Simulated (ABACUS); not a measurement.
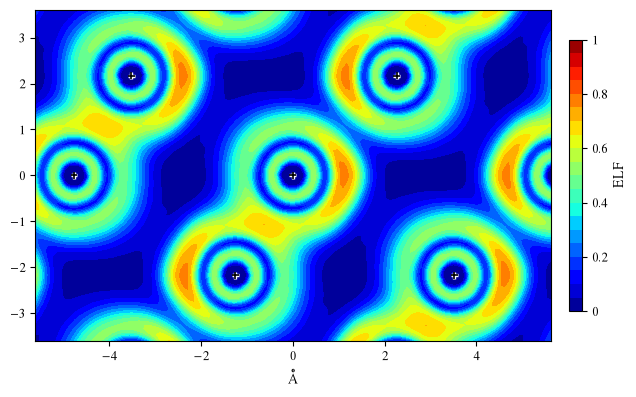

The electron localisation function on a plane through atoms (crosses mark nuclei in the plane).

Computed with ABACUS 3.10.1, Kohn-Sham DFT of a periodic cell, PBE, PseudoDojo NC SR 0.4.1 PBE standard.

Candidates:
A. As, a = 3.76 Å, b = 3.76 Å, c = 10.54 Å, α = 90.00°, β = 90.00°, γ = 120.00°. Space group R-3m; computed pressure about 5 GPa in this cell.
B. TiNi, a = 2.99 Å, b = 2.99 Å, c = 2.99 Å, α = 90.00°, β = 90.00°, γ = 90.00°. Space group Pm-3m; a structure from a database of computed crystals, not necessarily the ambient phase; computed pressure about 5 GPa in this cell; spin-polarised, but the moments vanished.
C. Pb (slab), a = 3.49 Å, b = 3.49 Å, c = 23.56 Å, α = 90.00°, β = 90.00°, γ = 120.00°. 

### Which system is this?

Candidate A: As on the (110) plane of the conventional cell, which holds As. As–As (2.51 Å): the ELF peaks at about 0.70 between the atoms.

Run times: 3 timed runs behind this (PBE single point; inputs of 2 to 4 atoms) took 2.1 to 17 s of wall time each, on 4 to 8 MPI ranks of Intel Xeon 6975P-C (Granite Rapids) or Intel Xeon Platinum 8488C (Sapphire Rapids). The hosts were shared with other jobs.
